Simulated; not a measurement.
The coordinates of a crystal:

```
Ta Ru
1.0
     3.05634    0.00000    0.00000
     0.00000    3.05634    0.00000
     0.00000    0.00000    3.42260
Ta Ru
1 1
Direct
  0.50000 0.50000 0.50000
  0.00000 0.00000 0.00000
```

**What would you see if this were drawn?**

Formula: TaRu. Its lattice is primitive tetragonal, its space group P4/mmm (No. 123). Cell content 1 Ta, 1 Ru; Z = 1. Ta is surrounded by eight Ru and four Ta (2.76 Å to Ru, 3.06 Å to Ta). Each Ru atom is coordinated by eight Ta and four Ru (2.76 Å to Ta, 3.06 Å to Ru). Some metal-metal contacts may not be counted. The bonds build a three-dimensional framework.

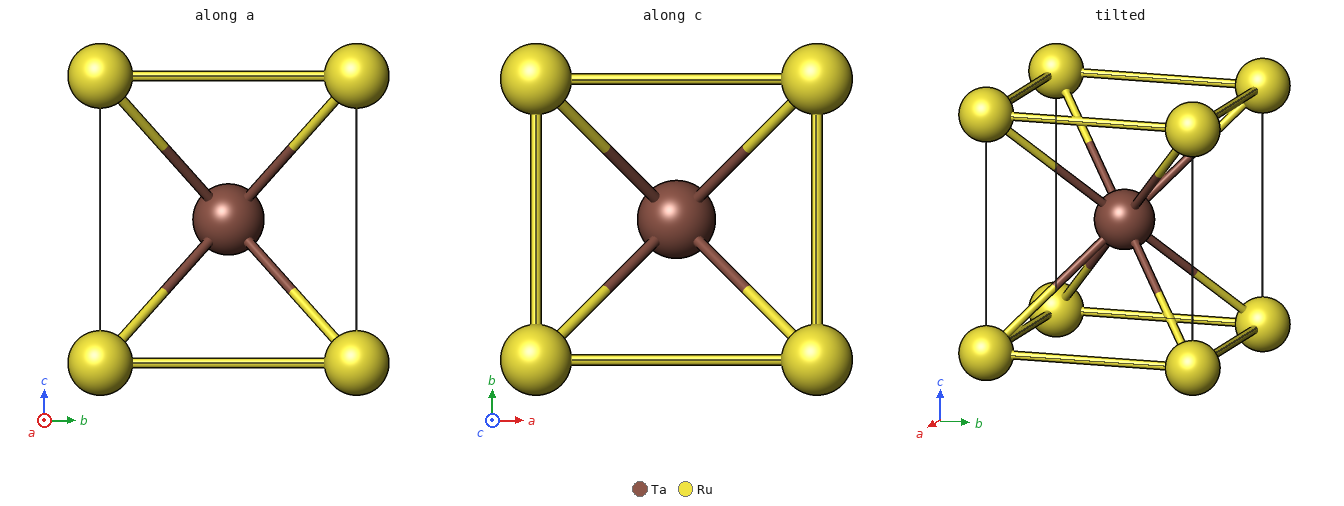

We look at a ball-and-stick model of the crystal along the a axis, along the c axis and slightly off an axis. The frame is the conventional unit cell; atoms at its boundary are shown with their periodic copies. Colours: tantalum brown, ruthenium yellow.

The structure comes from a structure based on an entry of the Crystallography Open Database. Earlier steps of the study may have refined or changed the cell and positions. It was the input of a calculation with the program.

Cost: the PBE single point with spin-orbit coupling behind this (2 atoms in its input) took 31 s of wall time on 2 threads of Arm Neoverse N1, with a peak memory of 0.58 GiB. The command was `dft run input.yaml --threads 2 --pin off --max-ram 5120MiB --backend cpu --events-out ev --progress --plain --runs-dir out`. The host was shared, and the program was a development build.
